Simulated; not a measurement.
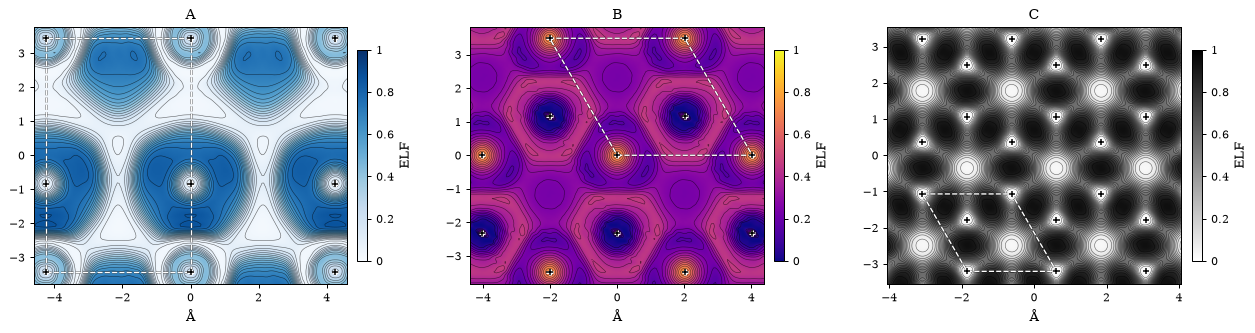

The electron localisation function of 3 systems, each on a plane through atoms (crosses mark nuclei in the plane).

Theory: DFT PBE, scalar-relativistic, plane waves, PAW.

System 1: Ni₂Ge, the (001) plane of the conventional cell. Space group P6₃/mmc; a structure from a database of computed crystals, not necessarily the ambient phase; computed without spin polarisation.

System 2: C, the (001) plane of the conventional cell. Space group P6₃/mmc; a structure from a database of computed crystals, not necessarily the ambient phase.

```
C
1.0
     2.46653    0.00000    0.00000
    -1.23327    2.13608    0.00000
     0.00000    0.00000    8.46545
C
4
Direct
  0.00000 0.00000 0.25000
  0.00000 0.00000 0.75000
  0.33333 0.66667 0.25000
  0.66667 0.33333 0.75000
```

System 3: MgSe, the (100) plane of the conventional cell. Space group P6₃mc; a structure from a database of computed crystals, not necessarily the ambient phase.

```
CELL_PARAMETERS angstrom
4.25565 0.00000 0.00000
-2.12783 3.68550 0.00000
0.00000 0.00000 6.86488
ATOMIC_POSITIONS crystal
Mg 0.66667 0.33333 0.49810
Mg 0.33333 0.66667 0.99810
Se 0.66667 0.33333 0.87690
Se 0.33333 0.66667 0.37690
```

Match each panel to its system.

Panel A is system 3, MgSe: the plane holds Mg and Se. Mg–Se (2.60 Å): the ELF peaks at about 0.85 in the valence shell of Se, 1.2 Å from its nucleus, and falls to about 0.05 next to Mg (an ionic contact with no shared pair). Panel B is system 1, Ni₂Ge: the plane holds Ni and Ge. Ni–Ge (2.33 Å): the ELF is about 0.40 at the midpoint. Panel C is system 2, C: the plane holds C. C–C (1.42 Å): the ELF peaks at about 0.95 between the atoms.

Run times: 3 timed runs behind this (PBE cell relaxation; inputs of 4 to 6 atoms) took 20 s to 1.8 min of wall time each, on 1 to 4 threads of various Arm Neoverse and Intel Xeon processors. Launch command of the longest: `dft run input.yaml --threads 1 --pin off --max-ram 2560MiB --backend cpu --events-out ev --progress --plain --runs-dir out`. The hosts were shared, and the program was a development build.
